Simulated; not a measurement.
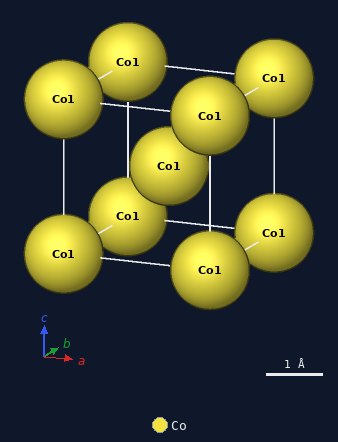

The structure as given in the input (spheres-only view of the cell 2 times as large as that of the calculation, set on its symmetry axes, seen slightly off an axis; atoms are numbered from 1 in the order of the input).

**Two runs on Co**

System: Co (Im-3m, 1 atom in the cell).
Method of the first run: DFT, PBE, plane waves, PAW, spin-polarised.

The structure derives from a Materials Project entry. Text and figures count atoms from 1; the logs count them from 0 in places.

### Input file, the first run
```yaml
crystal:
  lattice:
    - [-1.4501489828, 1.4501489828, 1.4501489828]
    - [1.4501489828, -1.4501489828, 1.4501489828]
    - [1.4501489828, 1.4501489828, -1.4501489828]
  atoms:
    - { symbol: Co, position: [0.0, 0.0, 0.0], spin: 1.99 }
basis:
  ecutwfc: "40.4 Ry"
kpoints:
  mp_grid: { grid: [20, 20, 20] }
hamiltonian:
  xc: pbe
scf:
  occupations: { method: gaussian, width: 0.1 }
  n_extra_bands: 32
  eigensolver: { kind: davidson }
output:
  forces: true
  eigenvalues: true
  stress: true
magnetization:
  spin_polarized: true
```

Launched with:
```bash
dft run input.yaml --threads 1 --pin off --max-ram 2560MiB --backend cpu --events-out ev --progress --plain --runs-dir out
```

Hardware: 1 thread of Intel Xeon (Sapphire Rapids), 10 GiB of memory available, shared host.

### Output, shortened to warnings, some set-up lines, iterations and results (the first run)
```
Basis set: ecut = 549.6700021689576 eV, 369 PW (Γ), exchange–correlation on 40×40×40 points (8 copies of the dense FFT grid, shifted against one another)
Symmetry: 48 space group operations
k-points: 256 of 8000
Initial density: superposition of atomic densities (chi_scale 0.1, normalization cell)
[...]
SCF iter   1: F=—  HF=-5125.780967 eV  |F-HF|=—  |Δ(HF+E_count)|=         —  Δρ=1.10e-1 (↑1.46e-2 ↓1.10e-1)  dr2=1.03e0  dr2_m=2.70e-1  M=2.016 μB ∫|m|=2.085 μB  β_m=0.30  …
SCF iter   2: F=—  HF=-5125.434121 eV  |F-HF|=—  |Δ(HF+E_count)|=   3.47e-1  Δρ=5.59e-2 (↑5.59e-2 ↓1.92e-2)  dr2=1.53e-1  dr2_m=1.16e-1  M=1.944 μB ∫|m|=2.038 μB  β_m=0.29  …
SCF iter   3: F=—  HF=-5125.662605 eV  |F-HF|=—  |Δ(HF+E_count)|=   2.28e-1  Δρ=2.49e-2 (↑2.45e-2 ↓2.49e-2)  dr2=5.20e-3  dr2_m=6.20e-2  M=1.936 μB ∫|m|=2.039 μB  β_m=0.49  …
SCF iter   4: F=—  HF=-5125.975040 eV  |F-HF|=—  |Δ(HF+E_count)|=   3.12e-1  Δρ=9.59e-3 (↑7.57e-3 ↓9.59e-3)  dr2=2.05e-2  dr2_m=1.35e-3  M=1.873 μB ∫|m|=2.014 μB  β_m=0.75  …
SCF iter   5: F=—  HF=-5126.012922 eV  |F-HF|=—  |Δ(HF+E_count)|=   3.79e-2  Δρ=5.34e-3 (↑2.35e-3 ↓5.34e-3)  dr2=3.99e-3  dr2_m=4.08e-4  M=1.839 μB ∫|m|=1.999 μB  β_m=0.87  …
SCF iter   6: F=—  HF=-5126.013538 eV  |F-HF|=—  |Δ(HF+E_count)|=   6.17e-4  Δρ=5.26e-4 (↑4.97e-4 ↓5.26e-4)  dr2=7.85e-5  dr2_m=2.89e-6  M=1.835 μB ∫|m|=1.999 μB  β_m=0.88  …
SCF iter   7: F=—  HF=-5126.013634 eV  |F-HF|=—  |Δ(HF+E_count)|=   9.53e-5  Δρ=9.92e-5 (↑9.02e-5 ↓9.92e-5)  dr2=2.33e-6  dr2_m=1.18e-7  M=1.834 μB ∫|m|=1.998 μB  β_m=0.94  …
SCF iter   8: F=—  HF=-5126.013639 eV  |F-HF|=—  |Δ(HF+E_count)|=   5.00e-6  Δρ=1.15e-4 (↑2.68e-5 ↓1.15e-4)  dr2=1.29e-6  dr2_m=3.30e-7  M=1.834 μB ∫|m|=1.998 μB  β_m=0.93  …
SCF iter   9: F=—  HF=-5126.013639 eV  |F-HF|=—  |Δ(HF+E_count)|=   2.28e-7  Δρ=1.96e-5 (↑1.14e-5 ↓1.96e-5)  dr2=6.68e-8  dr2_m=2.11e-9  M=1.834 μB ∫|m|=1.998 μB  β_m=0.96  …
SCF iter  10: F=-5126.013639 eV  HF=-5126.013639 eV  |F-HF|=2.04e-10  |Δ(HF+E_count)|=   5.04e-9  Δρ=1.89e-6 (↑1.00e-6 ↓1.89e-6)  dr2=6.66e-10  dr2_m=3.42e-11  M=1.834 μB …
SCF 1 converged in 10 iterations: F = -5126.013639 eV  dr2 = 6.66e-10
  Residual-converged pass: ⟨swp⟩=2.8  Hψ=26347  notcnv=0  max |occ|·‖R‖ = 6.6e-6 eV (tolerance 6.7e-6 eV)  dr2=6.03e-10  dr2_m=3.25e-11  dr2_onsite=1.23e-9  max |Δocc| = 3.7e-10
the search or the solves at the SCF's close seem to have found levels that the self-consistency loop had missed (the run counts 1). By its estimate they hold under 1e-12 electrons; where the run keeps them, the occupations were computed again with them
SCF converged after 10 iterations
Magnetization: 1.8335 μB (9.4168 up, 7.5832 down)
Absolute magnetization: 1.9981 μB (∫|ρ↑−ρ↓|, with the PAW one-centre terms)
Spin contamination: 0.0357 ħ² per cell (⟨S²⟩ above its minimum at these occupations)
Per-site moments (μB) at R_I (Å): [(1.9101806518683684, 1.0360893331609944)]
Free energy (F): -5126.013639 eV
Harris-Foulkes:  -5126.013639 eV  (|F-HF|=2.04e-10)
Internal energy: -5126.005333 eV  (E = F + TS)
E sigma→0 (E₀):  -5126.009486 eV
Entropy (-TS):   -0.008306 eV (-8.306 meV/atom)
Fermi energy:    16.570096 eV
--- Per-component energies (eV) ---
  E_band       = -284.522294
  E_kinetic    = 449.890526
  E_local      = -2996.740513  (includes V_loc(G=0)·N_el)
  E_nonlocal   = 455.195264
  E_hartree    = 1249.529745
  E_xc         = -157.711966
  E_vxc        = -203.415067  (∫ρ·V_xc dr)
  E_paw        = -1515.288226  (= ΣΔE_a)
  E_vpaw       = -488.510212  (= ΣTr[D̂ρ^β])
  E_aug_tail   = 0.000036  (compensation charges beyond the density's cutoff)
  E_ewald      = -2610.880199
  E_smearing   = -0.008306  (= −TS)
  E_closure    = 0.000000  (closes the sum)
  Σ components = -5126.013639   (vs F -5126.013639, Δ=0.00e0)
--- Forces (eV/Å), atoms counted from 1 ---
  atom   1  Co    -0.00000000    -0.00000000     0.00000000
  max |Σ_I F_I| component: 8.42e-32 eV/Å
--- Stress (GPa, compression-positive) ---
      -15.107166      -0.000000      -0.000000
       -0.000000     -15.107166       0.000000
       -0.000000       0.000000     -15.107166
  P = ⅓ Tr σ = -15.1072 GPa (-151.072 kbar)
```

The input of the second run differs as follows (lines with − go, lines with + come):
```diff
-  ecutwfc: "40.4 Ry"
+  ecutwfc: 420
-  n_extra_bands: 32
-  eigensolver: { kind: davidson }
+  populations: true
```

What does this change do to the results?

The free energy of the second run is 3.7 meV per atom higher, which comes mainly from the change of cutoff or grids; a solver setting shouldn't move a converged energy. More plane waves can only lower the energy of a fixed Hamiltonian, so the higher cutoff gives the lower value. The number of SCF iterations is the same. The plane waves at Γ go from 369 to 225. On the same kind of shared host the second run took about 0.23 times as long.

### Output, shortened to warnings, some set-up lines, iterations and results (the second run)
```
Basis set: ecut = 420 eV, 225 PW (Γ), exchange–correlation on 36×36×36 points (8 copies of the dense FFT grid, shifted against one another)
Symmetry: 48 space group operations
k-points: 256 of 8000
Initial density: superposition of atomic densities (chi_scale 0.1, normalization cell)
[...]
SCF iter   1: F=—  HF=-5125.757131 eV  |F-HF|=—  |Δ(HF+E_count)|=         —  Δρ=1.06e-1 (↑1.15e-2 ↓1.06e-1)  dr2=9.19e-1  dr2_m=2.66e-1  M=2.016 μB ∫|m|=2.084 μB  β_m=0.30  …
SCF iter   2: F=—  HF=-5125.429072 eV  |F-HF|=—  |Δ(HF+E_count)|=   3.28e-1  Δρ=4.84e-2 (↑4.84e-2 ↓2.22e-2)  dr2=7.95e-2  dr2_m=1.14e-1  M=1.950 μB ∫|m|=2.041 μB  β_m=0.30  …
SCF iter   3: F=—  HF=-5125.670905 eV  |F-HF|=—  |Δ(HF+E_count)|=   2.42e-1  Δρ=2.39e-2 (↑2.39e-2 ↓2.23e-2)  dr2=6.21e-3  dr2_m=5.35e-2  M=1.932 μB ∫|m|=2.036 μB  β_m=0.51  …
SCF iter   4: F=—  HF=-5125.978767 eV  |F-HF|=—  |Δ(HF+E_count)|=   3.08e-1  Δρ=9.17e-3 (↑6.89e-3 ↓9.17e-3)  dr2=1.83e-2  dr2_m=1.21e-3  M=1.868 μB ∫|m|=2.011 μB  β_m=0.76  …
SCF iter   5: F=—  HF=-5126.009756 eV  |F-HF|=—  |Δ(HF+E_count)|=   3.10e-2  Δρ=3.01e-3 (↑9.28e-4 ↓3.01e-3)  dr2=4.19e-4  dr2_m=3.85e-4  M=1.836 μB ∫|m|=1.998 μB  β_m=0.88  …
SCF iter   6: F=—  HF=-5126.009785 eV  |F-HF|=—  |Δ(HF+E_count)|=   2.81e-5  Δρ=9.92e-4 (↑5.66e-4 ↓9.92e-4)  dr2=1.74e-4  dr2_m=1.24e-5  M=1.835 μB ∫|m|=1.997 μB  β_m=0.92  …
SCF iter   7: F=—  HF=-5126.009894 eV  |F-HF|=—  |Δ(HF+E_count)|=   1.09e-4  Δρ=8.60e-5 (↑8.60e-5 ↓6.82e-5)  dr2=1.55e-6  dr2_m=6.99e-8  M=1.833 μB ∫|m|=1.997 μB  β_m=0.96  …
SCF iter   8: F=—  HF=-5126.009894 eV  |F-HF|=—  |Δ(HF+E_count)|=   3.84e-7  Δρ=5.10e-5 (↑1.49e-5 ↓5.10e-5)  dr2=2.92e-7  dr2_m=6.06e-8  M=1.833 μB ∫|m|=1.997 μB  β_m=0.92  …
SCF iter   9: F=—  HF=-5126.009894 eV  |F-HF|=—  |Δ(HF+E_count)|=   2.05e-8  Δρ=2.00e-6 (↑1.00e-6 ↓2.00e-6)  dr2=6.81e-10  dr2_m=5.28e-11  M=1.833 μB ∫|m|=1.997 μB  β_m=0.96  …
SCF iter  10: F=-5126.009894 eV  HF=-5126.009894 eV  |F-HF|=2.73e-12  |Δ(HF+E_count)|=  6.91e-11  Δρ=1.74e-7 (↑1.74e-7 ↓1.51e-7)  dr2=5.47e-13  dr2_m=2.31e-12  M=1.833 μB …
SCF 1 converged in 10 iterations: F = -5126.009894 eV  dr2 = 5.47e-13
SCF converged after 10 iterations
Magnetization: 1.8331 μB (9.4165 up, 7.5835 down)
Absolute magnetization: 1.9972 μB (∫|ρ↑−ρ↓|, with the PAW one-centre terms)
Spin contamination: 0.0356 ħ² per cell (⟨S²⟩ above its minimum at these occupations)
Per-site moments (μB) at R_I (Å): [(1.9095105506041925, 1.0360893331609944)]
Free energy (F): -5126.009894 eV
Harris-Foulkes:  -5126.009894 eV  (|F-HF|=2.73e-12)
Internal energy: -5126.001578 eV  (E = F + TS)
E sigma→0 (E₀):  -5126.005736 eV
Entropy (-TS):   -0.008315 eV (-8.315 meV/atom)
Fermi energy:    16.572350 eV
--- Per-component energies (eV) ---
  E_band       = -284.458587
  E_kinetic    = 449.858791
  E_local      = -2996.439872  (includes V_loc(G=0)·N_el)
  E_nonlocal   = 454.895540
  E_hartree    = 1249.308675
  E_xc         = -157.709770
  E_vxc        = -203.412753  (∫ρ·V_xc dr)
  E_paw        = -1515.034854  (= ΣΔE_a)
  E_vpaw       = -487.977720  (= ΣTr[D̂ρ^β])
  E_aug_tail   = 0.000111  (compensation charges beyond the density's cutoff)
  E_ewald      = -2610.880199
  E_smearing   = -0.008315  (= −TS)
  E_closure    = 0.000000  (closes the sum)
  Σ components = -5126.009894   (vs F -5126.009894, Δ=0.00e0)
--- Forces (eV/Å), atoms counted from 1 ---
  atom   1  Co    -0.00000000    -0.00000000     0.00000000
  max |Σ_I F_I| component: 6.47e-32 eV/Å
--- Stress (GPa, compression-positive) ---
      -15.082509      -0.000000       0.000000
       -0.000000     -15.082509      -0.000000
       -0.000000      -0.000000     -15.082509
  P = ⅓ Tr σ = -15.0825 GPa (-150.825 kbar)
--- Löwdin populations: 1 site ---
  site symbol       q [e]    m [muB]
     0     Co     16.7545     1.9085
  spilling = 0.014441 (of n_electrons = 17.000000)
```

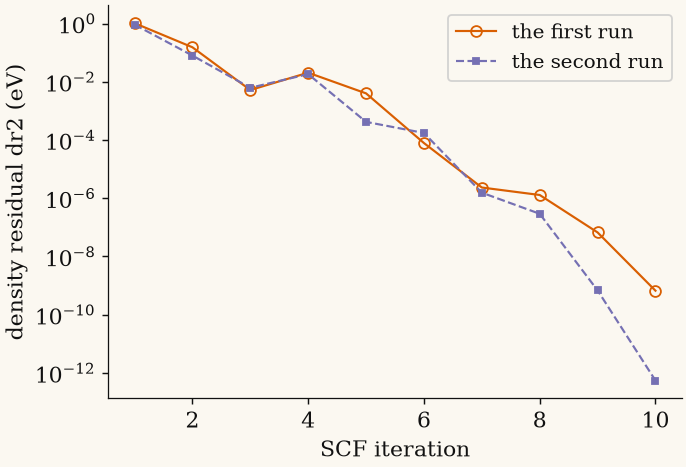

Convergence of the two runs: density residual dr2 against the SCF iteration. The first run takes 10 iterations in all, and the second run takes 10.

### The two runs side by side

```tsv
quantity	the first run	the second run
outcome	converged	converged
free energy per atom (eV)	−5126.0136	−5126.0099
energy per atom, smearing taken to zero (eV)	−5126.0095	−5126.0057
gap on the mesh (eV)	0.00	0.00
net moment of the cell (μB)	1.83	1.83
absolute moment of the cell (μB)	2.00	2.00
pressure (GPa)	−15.11	−15.08
largest force (eV/Å)	0.000	0.000
SCF iterations	10	10
irreducible k-points	256	256
plane waves at Γ	369	225
wall time (shared host)	27 s	6.4 s
```

For both runs: The cell is under a tension of 15.1 GPa at this level, so it is not at its volume of zero pressure.
